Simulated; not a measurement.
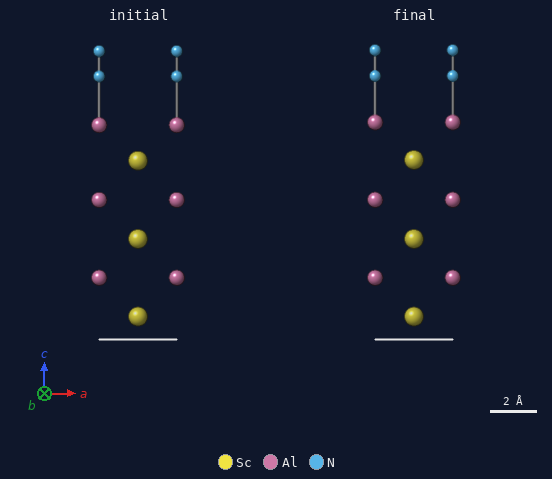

The structure of a slab of composition Sc$_{3}$Al$_{3}$N$_{2}$ (cut from the Pm-3m phase) before (left) and after (right) a constrained relaxation, at one scale.

Style: ball-and-stick. Shown: the cell of the calculation, outlined in the plane, without the vacuum, along the b axis.

Case: N2 put at a top Al site. The slab is the (1 0 0) face of ScAl with N2 on it. 3 atoms are held fixed.

Level of theory: DFT PBE, scalar-relativistic, plane waves, PAW. Settings: plane-wave cutoff 420 eV; k-point mesh 9 × 9 × 1; occupations gaussian; smearing width 0.1 eV; no spin polarisation; dipole correction; atoms relaxed in a fixed cell; force threshold 0.03 eV/Å; at most 70 steps.

Q: Describe what moved and what it gained.

A: An Al atom moves most: 0.12 Å along the normal (+c). Largest moves by element: Al 0.12 Å, N 0.04 Å, Sc 0.03 Å. The lattice vectors keep their values. Some distances before and after: Al–N 2.120 → 2.018 Å, Al–Sc 2.847 → 2.896 Å, N–N 1.100 → 1.122 Å. After 4 geometry steps the energy has fallen by 48.4 meV per cell of the calculation. Largest force component left free by the constraints: 2.6 eV/Å at the start, 0.0097 eV/Å at the end.

Limits of the set-up: the periodic images lie only 3.4 Å apart, so the values are limited by the cell's size.

Timing: the PBE relaxation behind this (8 atoms in its input) took 55 s of wall time on one thread of Intel Xeon 6975P-C (Granite Rapids), with a peak memory of 0.56 GiB. Launch command: `dft run input.yaml --threads 1 --pin off --max-ram 2560MiB --backend cpu --events-out ev --progress --plain --runs-dir out`. The host was shared, so the time is rough. The program was a development build.
